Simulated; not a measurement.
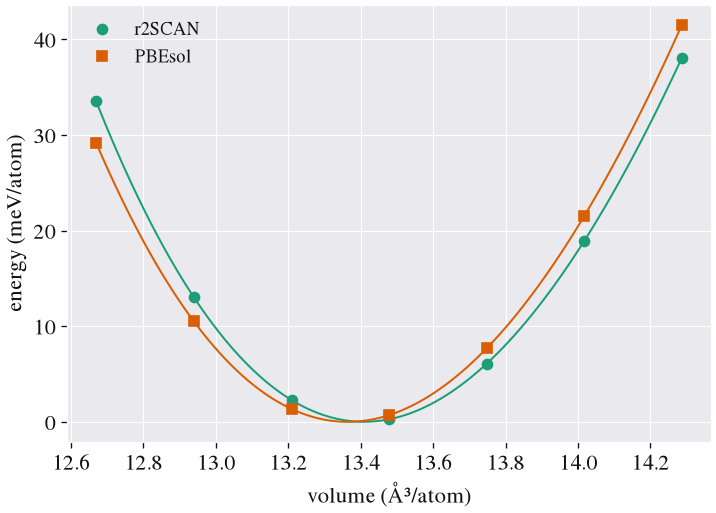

Figure. Energy against volume, with one curve for each functional, for Si₂W (space group I4/mmm).

Settings that differ: r2SCAN: density cutoff 2000 eV, wave cutoff 500 eV; PBEsol: density cutoff 1680 eV, wave cutoff 420 eV.

The fitted equilibrium volumes, smallest first, are PBEsol 13.364, r2SCAN 13.409 Å³/atom. The fitted bulk moduli, smallest first, are PBEsol 235.4, r2SCAN 237.9 GPa.

Method: plane-wave DFT, no spin polarisation; energies at scaled volumes of the given cell, shape and fractions fixed, counted from the fit's minimum, third-order Birch-Murnaghan fit. All runs: no spin polarisation.

```
       setting        value
        k mesh     12×12×12
   occupations  Fermi–Dirac
smearing width      0.05 eV
    potentials   built-in PAW
```

Note: the atomic fractions, and in a volume scan the shape, are frozen while scaling, which makes layered, chain and framework solids too stiff.

Time and hardware: 16 timed runs behind this (inputs of 3 atoms) took 3.2 to 74 s of wall time each (median 9.6 s), on 2 threads of Intel Xeon at 2.7 GHz. The hosts were shared, and the program was a development build.
